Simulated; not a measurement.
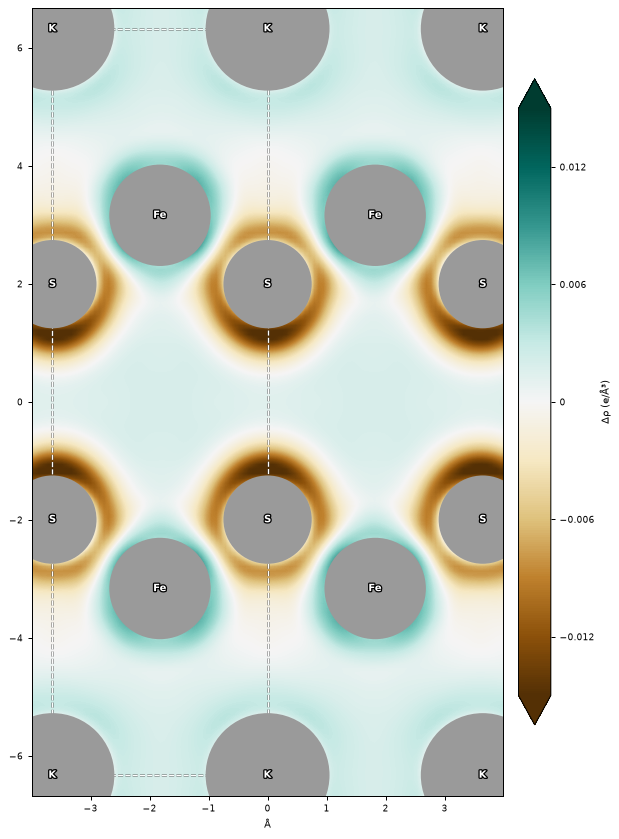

KFe2S2: difference of two self-consistent densities at the same geometry, ρ(LDA) − ρ(PBE), on the (100) plane of the conventional cell. Grey discs cover the cores, where the PAW densities can't be compared. Cores are masked to 1.0 Å (K), 0.9 Å (Fe) and 0.7 Å (S).

Space group I4/mmm; not relaxed (largest force 0.3 eV/Å); computed without spin polarisation. The cell comes from a database of computed structures, not from a measurement.

Both runs: unnamed code, scalar-relativistic, plane waves and PAW, same cutoff, k-points and PAW files (made with PBE).

```
CELL_PARAMETERS angstrom
3.64673 0.00000 0.00000
0.00000 3.64673 0.00000
0.00000 0.00000 12.65012
ATOMIC_POSITIONS crystal
K 0.00000 0.00000 0.00000
K 0.50000 0.50000 0.50000
Fe 0.00000 0.50000 0.25000
Fe 0.50000 0.00000 0.75000
Fe 0.50000 0.00000 0.25000
Fe 0.00000 0.50000 0.75000
S 0.50000 0.50000 0.15774
S 0.00000 0.00000 0.65774
S 0.00000 0.00000 0.34226
S 0.50000 0.50000 0.84226
```

### How does the change of level move the electrons?

Against PBE, and outside the masked cores, the largest gain lies at the edge of the masked core of Fe, and the largest loss lies at the edge of the masked core of S. Bader charges are K +0.78, Fe +0.49 and S −0.89 e with PBE and K +0.76, Fe +0.43 and S −0.81 e with LDA. At this volume the pressure is 3 GPa with PBE and −5 GPa with LDA.

Run times: 59 s (LDA) and 64 s (base cell), on 2 threads of Intel(R) Xeon(R) Processor @ 2.50GHz (Skylake/Cascade Lake), with other jobs on the host.
